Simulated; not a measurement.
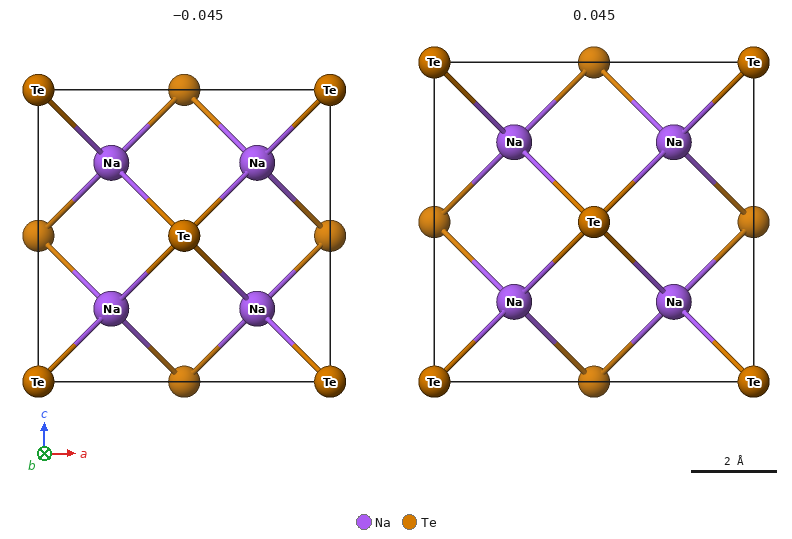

Crystalline Na$_{2}$Te (set up in Fm-3m), under equal strain along all axes (cell held, atoms fixed by symmetry), with energies (extrapolated to zero smearing) counted from the relaxed crystal, which is the row at zero. The picture shows the first and the last member. A ball-and-stick model of the conventional cell (2 times the calculation's cell), seen along the b axis. Lengths and directions refer to the drawn axes.

Computed with an electronic-structure code: DFT PBEsol, scalar-relativistic, plane waves, PAW. Settings: plane-wave cutoff 420 eV; k-point mesh 6 × 6 × 4; occupations gaussian; smearing width 0.02 eV; no spin polarisation.

| strain | energy (meV/atom) | a (Å) | band gap (eV) |
| --- | --- | --- | --- |
| −0.045 | 42.85 | 6.919 | 2.41 |
| −0.03 | 18.16 | 7.028 | 2.27 |
| −0.015 | 4.37 | 7.137 | 2.14 |
| 0.0 | 0.00 | 7.246 | 2.02 |
| 0.015 | 3.76 | 7.354 | 1.91 |
| 0.03 | ? | ? | ? |
| 0.045 | 31.29 | 7.572 | 1.71 |

Q: One row is withheld. What does the calculation give there?

A: A parabola through three neighbouring rows (0.0, 0.015, 0.045) gives, with Lagrange weights, (−0.3333)(0.00) + (1.0000)(3.76) + (0.3333)(31.29) = 14.19 meV/atom. The calculation gives 14.51 meV/atom (a = 7.463 Å). The estimate is 0.32 meV/atom too low. For the gap a parabola through the rows 0.0, 0.015, 0.045 gives 1.81 eV, and the calculation 1.80 eV (semilocal gaps, lower than measured ones as a rule). From the first member to the last: Na–Te 2.996 → 3.279 Å.

The whole series:

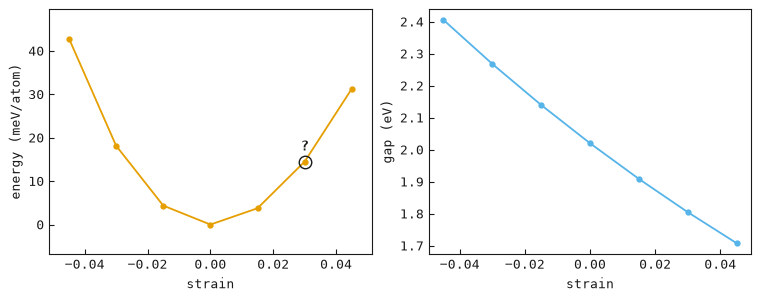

Each member starts from this one structure; whether another phase lies lower wasn't checked.

Run times: 7 of the runs behind this (PBEsol single point; inputs of 6 atoms) took 10 to 18 s of wall time each (median 12 s), on one thread of Arm Neoverse V1 or Intel Xeon Platinum 8175M (Skylake/Cascade Lake). Launch command: `dft run input.yaml --threads 1 --pin off --max-ram 2560MiB --backend cpu --events-out ev --progress --plain --runs-dir out`. The hosts were shared, so the times are rough. The program was a development build.
